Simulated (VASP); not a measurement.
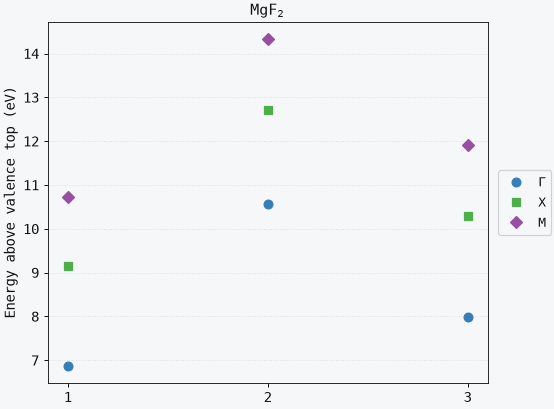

Lowest conduction level at each named k point, counted from the valence-band top at Γ, by several methods on one cell of MgF2, space group Pa-3, 12 atoms in the cell; cubic a = 4.937 Å. All runs are without spin-orbit coupling and carry no moments.

**Which column is which method? They are r2SCAN, TB-mBJ and PBEsol.**

1 is PBEsol; 2 is TB-mBJ; 3 is r2SCAN.

```csv
method,program,Γ (eV),X (eV),M (eV)
PBEsol,VASP,6.86,9.16,10.73
r2SCAN,VASP,7.98,10.30,11.91
TB-mBJ,VASP,10.56,12.71,14.34
```

**Does TB-mBJ shift these levels rigidly from PBEsol?**

The shifts are +3.70 eV at Γ, +3.55 eV at X and +3.61 eV at M, and at points that aren't plotted +3.75 eV (R): over the named points that both runs hold, a spread of 0.20 eV on a mean of 3.65 eV, so one shift describes them well.

Settings. PBEsol: VASP PAW PBE potentials, release 64 (Mg, F), 4×4×4 k mesh, 520 eV cutoff, Gaussian smearing of 0.02 eV (VASP). r2SCAN: VASP PAW PBE potentials, release 64 (Mg, F), 4×4×4 k mesh, 520 eV cutoff, Gaussian smearing of 0.02 eV (VASP 6.6.1). TB-mBJ: VASP PAW PBE potentials, release 64 (Mg, F), 4×4×4 k mesh, 520 eV cutoff, Gaussian smearing of 0.02 eV (VASP 6.6.1).

The PAW data sets were made with another functional. The usual form of MgF2 is rutile. The cell was derived from a database entry in an earlier step, so it needn't be the measured one. LDA, GGA and most meta-GGA functionals understate gaps. TB-mBJ: this is a model potential built to give gaps, with no total energy.

Wall-clock times with 12 atoms in the input: PBEsol band structure, 2.7 min; TB-mBJ band structure, 5.9 min; r2SCAN band structure, 9.8 min. They ran on one MPI rank of AMD EPYC 9R45 (Zen 5). Launch command: `mpirun -np 1 vasp_std > vasp.out`. This isn't a like-for-like benchmark. The hosts were shared, so the times are rough.
